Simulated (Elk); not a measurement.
A structure file:

```yaml
crystal:
  lattice:
    - [4.30120, 0.00000, 0.00000]
    - [-2.15060, 3.72495, 0.00000]
    - [0.00000, 0.00000, 11.23200]
  atoms:
    - { symbol: Sb, position: [0.00000, 0.00000, 0.23364] }
    - { symbol: Sb, position: [0.66667, 0.33333, 0.09969] }
    - { symbol: Sb, position: [0.66667, 0.33333, 0.56697] }
    - { symbol: Sb, position: [0.33333, 0.66667, 0.43303] }
    - { symbol: Sb, position: [0.33333, 0.66667, 0.90031] }
    - { symbol: Sb, position: [0.00000, 0.00000, 0.76636] }
```

> Say what kind of structure these coordinates give.

The element is antimony. It is rhombohedral (trigonal R), space group R-3m (No. 166). Its structure type: α-arsenic (A7) type. The cell holds six atoms. Each Sb has three Sb in a trigonal pyramidal arrangement at 2.90 Å. The bonds build Sb layers parallel to (001).

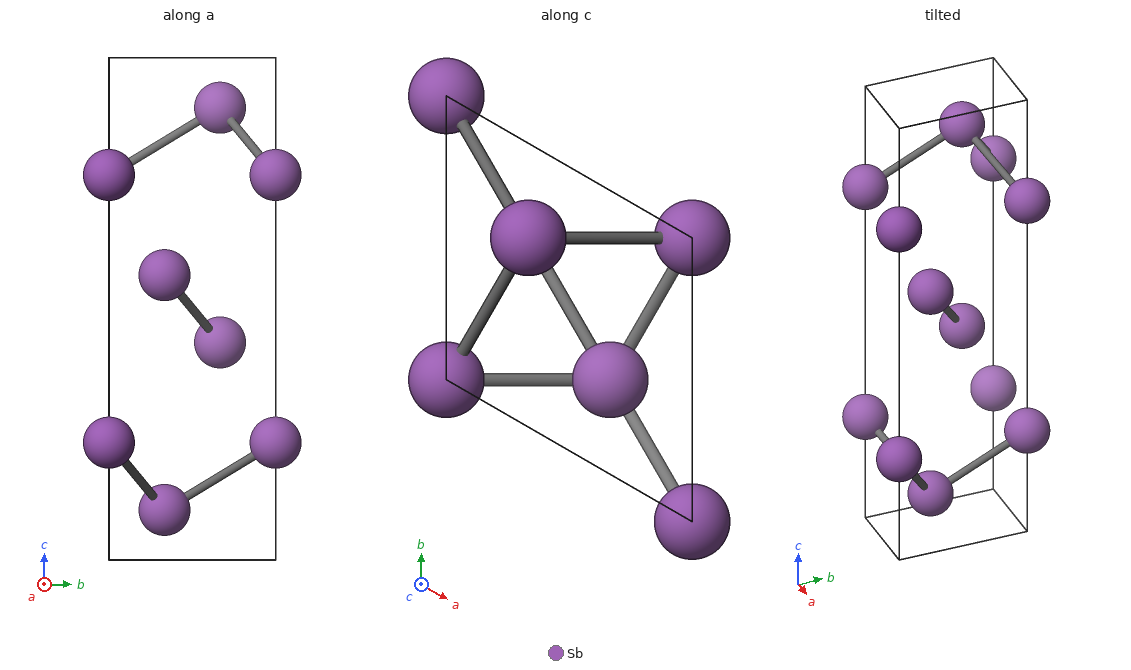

A ball-and-stick picture of a crystal structure, seen along the a axis, along the c axis and slightly off an axis. The lines enclose the conventional unit cell; boundary atoms appear with their images.

The cell started as a measured structure from the Crystallography Open Database. Earlier steps of the study may have refined or changed the cell and positions. Elk was used for an electronic-structure calculation on it.

The Elk run behind this (2 atoms in its input) took 14 s of wall time on one thread (processor not recorded).
